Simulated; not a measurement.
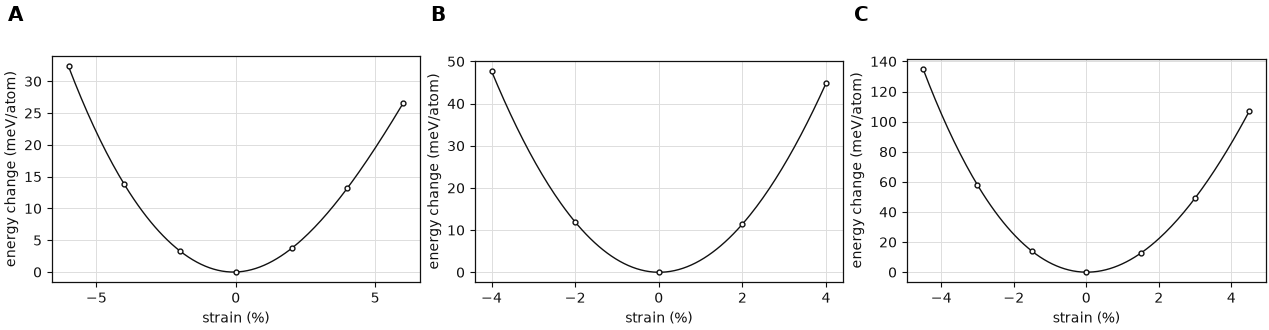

Each panel shows the energy change against strain for one of these solids: In₂Au, Fm-3m (No. 225), 23.6 Å³/atom, strain kind clamped c; WC, P-6m2 (No. 187), 10.4 Å³/atom, strain kind biaxial ab; Zr₃O, P6_322 (No. 182), 18.0 Å³/atom, strain kind biaxial ab.

Computed with an electronic-structure code: energy, stress and cell of a relaxed crystal along a series of strains, atoms and what the cell freedom names relaxed within the symmetry; stress is positive in compression; plane waves with PAW datasets, Γ-centred k mesh; energies extrapolated to zero smearing. Level: r2SCAN, no spin polarisation.

> Match the panels to the solids.

A is In₂Au (energy change from 0.00 meV/atom to 32.33 meV/atom); B is Zr₃O (energy change from 0.00 meV/atom to 47.73 meV/atom); C is WC (energy change from 0 meV/atom to 135 meV/atom).

For In₂Au, limits of the calculation: given cell holds a small stress on this mesh.

For WC, limits of the calculation: given cell holds a small stress on this mesh.

Wall times with 2 to 8 atoms in the input: r2SCAN single point (9 runs), 52 to 74 s each; r2SCAN cell relaxation (10 runs), 2.1 to 3.9 min each. They ran on 1 to 2 threads of various AMD EPYC, Arm Neoverse and Intel Xeon processors. This isn't a like-for-like benchmark. The hosts were shared with other jobs. The program was a development build.
